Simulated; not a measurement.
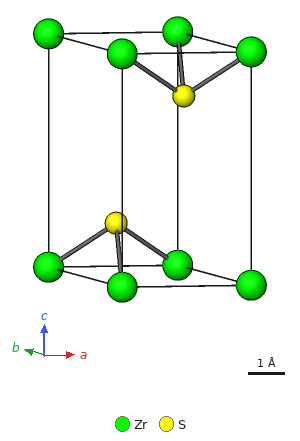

Lattice vibrations of solid ZrS2, at the zone centre. A ball-and-stick model of the cell of the calculation, seen from a free direction.

Computed with DFT PBE, scalar-relativistic, plane waves, PAW. Settings: plane-wave cutoff 420 eV; k-point mesh 12 × 12 × 4; occupations fixed; no spin polarisation.

Frequencies are those without the non-analytic (LO–TO) term.

> List the optical modes.

The calculation's cell holds 3 atoms, so there are 6 optical modes, in 4 levels. The optical modes span E_u + E_g + A₁g + A₂u. No level is unstable.

| level | symmetry | frequency (cm⁻¹) | activity |
| --- | --- | --- | --- |
| 1 | E_u | 146 | infrared-active |
| 2 | E_g | 243 | Raman-active |
| 3 | A₁g | 304 | Raman-active |
| 4 | A₂u | 319 | infrared-active |

The displacement patterns (one member of each degenerate set):

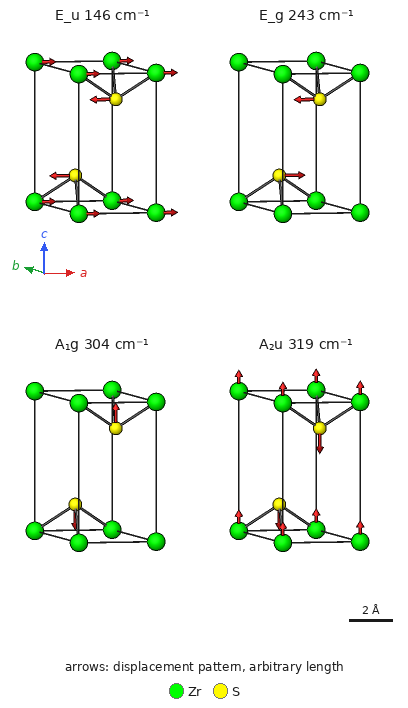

Timing: the PBE phonon run behind this took 4.8 min on one thread of Intel Xeon at 2.7 GHz, with a peak memory of 1.2 GiB. The host was shared, so the time is rough. The program was a development build.
